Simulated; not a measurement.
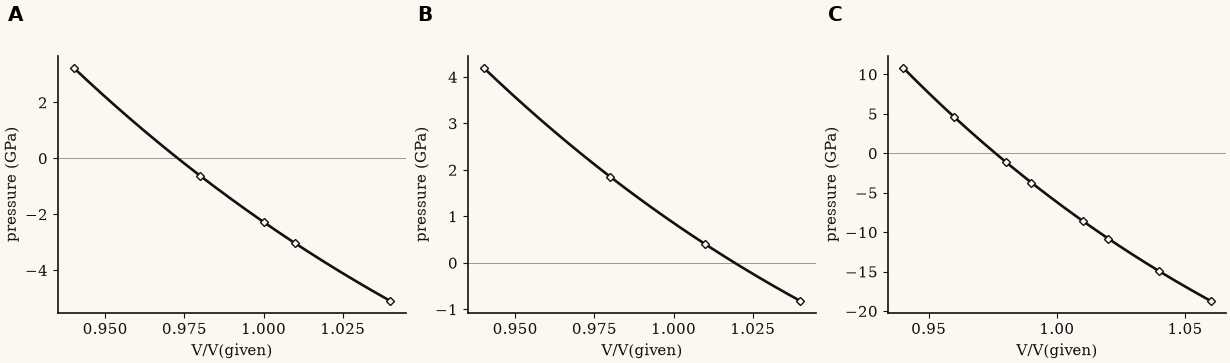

Each panel shows the pressure against V/V(given) for one of these solids: InSb, F-43m (No. 216), 34.0 Å³/atom; TiC, Fm-3m (No. 225), 10.1 Å³/atom; TiSe₂, P-3m1 (No. 164), 21.7 Å³/atom.

Method: periodic Kohn-Sham DFT of a crystal at fixed atoms, scaled to the stated factor times the given cell; pressure positive in compression, energy less spherical unpolarised free atoms. Level: PBEsol.

Which panel belongs to which solid?

A is TiSe₂ (pressure from −5.104 GPa to 3.242 GPa); B is InSb (pressure from −0.820 GPa to 4.198 GPa); C is TiC (pressure from −18.7 GPa to 10.8 GPa).

For InSb, limits of the calculation: no spin-orbit coupling on heavy atoms; small gap, it may come from the mesh.

For TiSe₂, limits of the calculation: PAW files made with PBE; no gap: field gradients move with the k mesh; the atomic fractions, and in a volume scan the shape, are frozen while scaling, which makes layered, chain and framework solids too stiff.

Cost: 17 timed runs behind this (inputs of 2 to 3 atoms) took 2.8 to 46 s of wall time each (median 7.5 s), on one thread of various AMD EPYC, Arm Neoverse and Intel Xeon processors. The hosts were shared with other jobs. The program was a development build.
